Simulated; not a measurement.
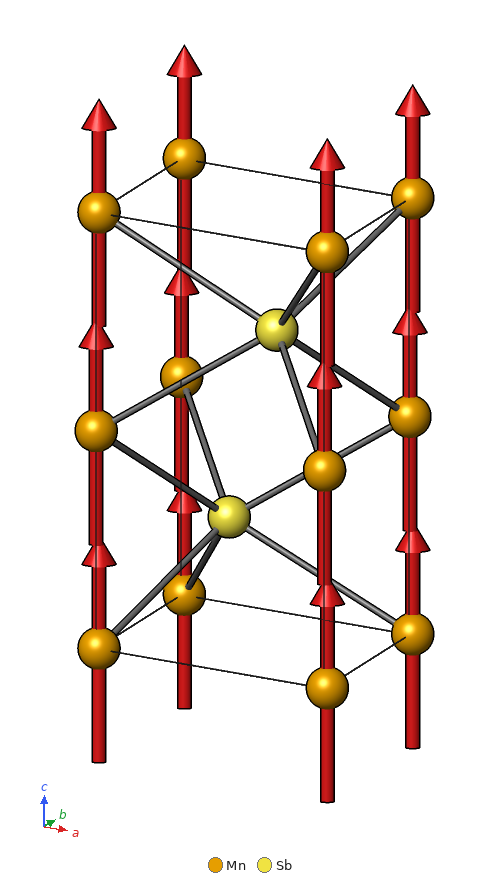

The crystal in a ball-and-stick representation, seen slightly off an axis. The edges of the simulation cell are marked. Arrows are the site magnetic moments above 0.25 μB; longer means larger, in their computed directions (spin part only); red points roughly along the largest moment (counted as +), blue roughly against it and purple across it.

This is the state reached for MnSb. Run with an electronic-structure code, DFT PBE, spin-orbit coupling, plane waves, PAW and these settings: cutoff 420 eV, k-point mesh 10×10×6, Gaussian smearing of 0.05 eV, spinor wavefunctions.

**Which kind of magnetic order is this?**

Ferromagnetic (within this cell). Site moments: 2 Mn +3.0 μB. The net spin moment of the whole cell is 6.4 μB, including what lies between the atoms and on sites without an arrow.

Starting structure: a structure as deposited in the Crystallography Open Database. The cell was then strained or its atoms displaced on purpose. It was run through an electronic-structure code as a DFT input.

Time and hardware: the PBE single point with spin-orbit coupling behind this (4 atoms in its input) took 3.8 min on 4 threads of Arm Neoverse V2, with a peak memory of 2.8 GiB. The host was shared, and the program was a development build.
